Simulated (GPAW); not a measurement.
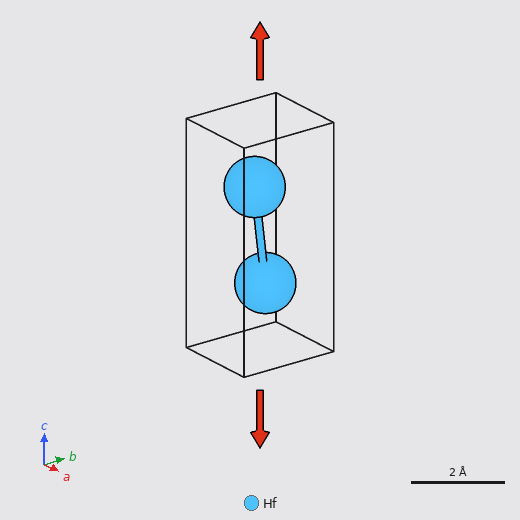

Hf, hexagonal close-packed (Mg type), space group P6₃/mmc (No. 194). The run's cell of 2 atoms is drawn unstrained, with atoms on its boundary repeated; the arrows mark the Cartesian direction z (along c), along which it is stretched or compressed while the other dimensions are held. The atoms keep their fractional positions. The cell is a structure as deposited in the Crystallography Open Database.

Alike in all runs: GPAW 26.7.0; functional PBEsol; potentials PAW data sets generated in the run's folder for this functional; cutoff 600 eV; k mesh 10 × 10 × 5 on the run's cell of 2 atoms; occupations fermi-dirac, width 0.05 eV; no spin polarisation; no spin-orbit coupling. Stress is positive in compression, averaged over the directions named.

| strain (%) | ΔE (meV/atom) | stress along z (GPa) | stress across, x/y (GPa) |
| --- | --- | --- | --- |
| −4 | 0.5 | 4.64 | -0.53 |
| −2 | ? | ? | ? |
| −1 | -4.2 | -1.87 | -2.73 |
| 0 | 0.0 | -3.88 | -3.36 |
| +1 | 7.0 | -5.81 | -3.95 |
| +2 | 16.7 | -7.52 | -4.51 |
| +4 | 42.2 | -10.34 | -5.61 |

### Fit the stress along the strain with a parabola, read off its slope at zero strain, and fill in the missing row.

The slope at zero strain is -188 GPa per unit strain, so the clamped-ion stiffness of this cell along z (C33 in these Cartesian axes) is about 190 GPa. The fit puts the stress at −2 % at 0.11 GPa. The run gave 0.20 GPa along, -2.05 GPa across and ΔE = -5.6 meV/atom.

### At which strain does the stress along the strained direction vanish?

Near −1.9 %: the cell as given is stretched along it at this level of theory (-3.9 GPa), so the energy is least there and not at zero.

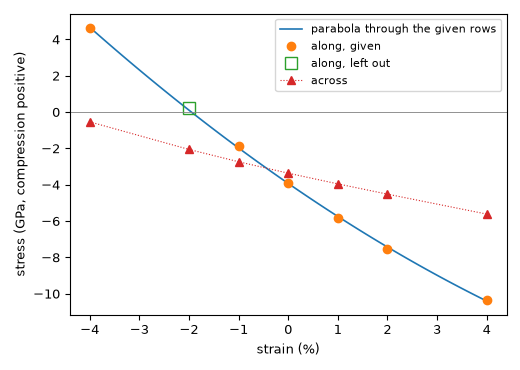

Stress against strain.

Caveat: the density grid can change from cell to cell, which puts small steps into energies and stress; the slope belongs to a cell under 4 GPa of tension, not to the crystal at rest; spin-orbit coupling is left out, which matters for Hf, if less for volumes and forces than for levels.

Run times: 7 timed runs behind this (PBEsol single point; inputs of 2 atoms) took 14 to 15 s of wall time each (median 15 s), on one thread of AMD EPYC 9R45 (Zen 5). The hosts were shared with other jobs.
